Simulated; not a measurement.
The structure in question:

```
CELL_PARAMETERS angstrom
9.03651 0.00000 0.00000
0.00000 9.03651 0.00000
0.00000 0.00000 3.92045
ATOMIC_POSITIONS crystal
Ti 0.00286 0.70772 0.00000
Ti 0.20772 0.49714 0.50000
Ti 0.79228 0.50286 0.50000
Ti 0.99714 0.29228 0.00000
O 0.15078 0.50114 0.00000
O 0.84040 0.83834 0.00000
O 0.00114 0.34922 0.50000
O 0.66166 0.34040 0.50000
O 0.33834 0.65960 0.50000
O 0.99886 0.65078 0.50000
O 0.15960 0.16166 0.00000
O 0.84922 0.49886 0.00000
Ti 0.50286 0.20772 0.50000
Ti 0.70772 0.99714 0.00000
Ti 0.29228 0.00286 0.00000
Ti 0.49714 0.79228 0.50000
O 0.65078 0.00114 0.50000
O 0.34040 0.33834 0.50000
O 0.50114 0.84922 0.00000
O 0.16166 0.84040 0.00000
O 0.83834 0.15960 0.00000
O 0.49886 0.15078 0.00000
O 0.65960 0.66166 0.50000
O 0.34922 0.99886 0.50000
```

Interpret the file: composition, symmetry and coordination.

It has the composition TiO2. The lattice is body-centred tetragonal and the space group I4/m (No. 87). Cell content 8 Ti, 16 O; Z = 8. Ti bonds to six O at 1.87 to 2.34 Å. O takes two kinds of site: 8h with four Ti at 2.03 to 2.34 Å; 8h with two Ti at 1.87 to 1.88 Å. Some metal-metal contacts may not be counted. The bonds build a three-dimensional framework.

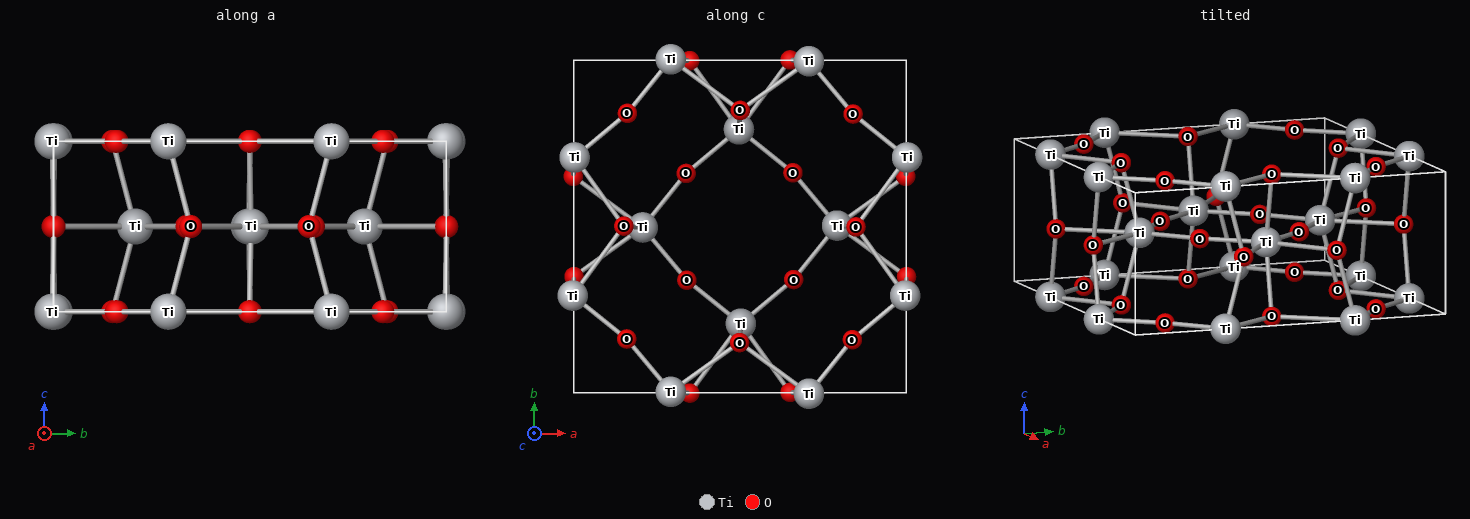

The crystal in a ball-and-stick representation, seen along the a axis, along the c axis and slightly off an axis. Lines trace the edges of the conventional unit cell.

The initial geometry was a structure listed in the Materials Project. Earlier steps of the study, as a rule a relaxation of our own, may have changed the cell and positions, so they can lie some per cent off the listed ones. It went into a calculation with the program.

At this level of theory the run's own cell isn't at rest (stretched, at -13 GPa and forces up to 1.0 eV/Å), so its distances can differ from those at equilibrium, the more so the softer the solid.
